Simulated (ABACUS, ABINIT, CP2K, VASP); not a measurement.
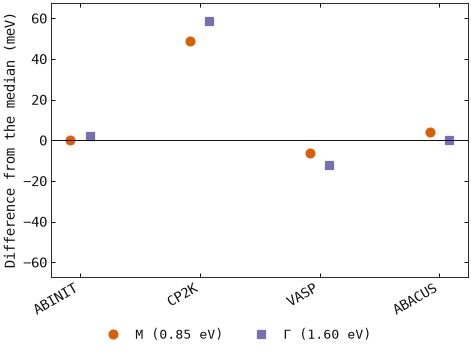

Lowest conduction level at each named k point, counted from the valence-band top at Γ, for HfSeS, space group P1 (No. 1), 3 atoms in the cell, atoms moved at random, drawn with an rms of 0.05 Å; a = 3.70 Å, b = 3.70 Å, c = 6.28 Å, α = 90.00°, β = 90.00°, γ = 120.00°. Four programs ran PBE (no spin polarisation, no spin-orbit coupling) on the same cell and 8×8×5 k mesh. The plot shows each result less the median of the plane-wave runs, which the legend gives. In reduced coordinates of the cell that was run, M is (0.5, 0, 0). The smallest gap over all k points computed is less than these values: 0.67 eV in ABACUS, from the valence top at Γ to the conduction bottom at a point off the named ones.

### What spread should one expect between these programs?

The plane-wave programs (ABACUS, ABINIT and VASP) agree within 15 meV at these points; their potentials differ as well, also in the shells treated as valence. CP2K departs by up to +59 meV (at Γ).

```
program         kind  valence electrons  M (eV)  Γ (eV)
 ABINIT  plane waves                 24   0.848   1.598
   CP2K  local basis                 24   0.896   1.654
   VASP  plane waves                 22   0.841   1.583
 ABACUS  plane waves                 34   0.852   1.596
```

Settings. JTH PAW PBE v2.0, 544 eV cutoff, Fermi-Dirac smearing of 0.05 eV (ABINIT 10.8.3 (patched build)). POTENTIAL_UZH Hf GTH-PBE-q12, Se GTH-PBE-q6, S GTH-PBE-q6; TZVP-MOLOPT-PBE-GTH basis, Fermi-Dirac smearing of 0.05 eV (CP2K). VASP PAW PBE potentials, release 64 (Hf_pv, Se, S), 520 eV cutoff, Fermi-Dirac smearing of 0.05 eV (VASP 6.6.1). PseudoDojo NC SR 0.4.1 PBE standard, 1184 eV cutoff, Fermi-Dirac smearing of 0.05 eV (ABACUS).

Spin-orbit coupling is left out, which matters for Hf and Se. LDA, GGA and most meta-GGA functionals understate gaps. The cell comes from a database of computed structures, and whether it is the stable form of this composition wasn't checked. CP2K: the basis of atomic orbitals isn't converged, which shifts gaps and empty levels.

Wall times with 3 atoms in the input: PBE single point in ABINIT, 3.1 min on one thread. Time covers all that its run computed. The hosts were shared, so the times are rough.
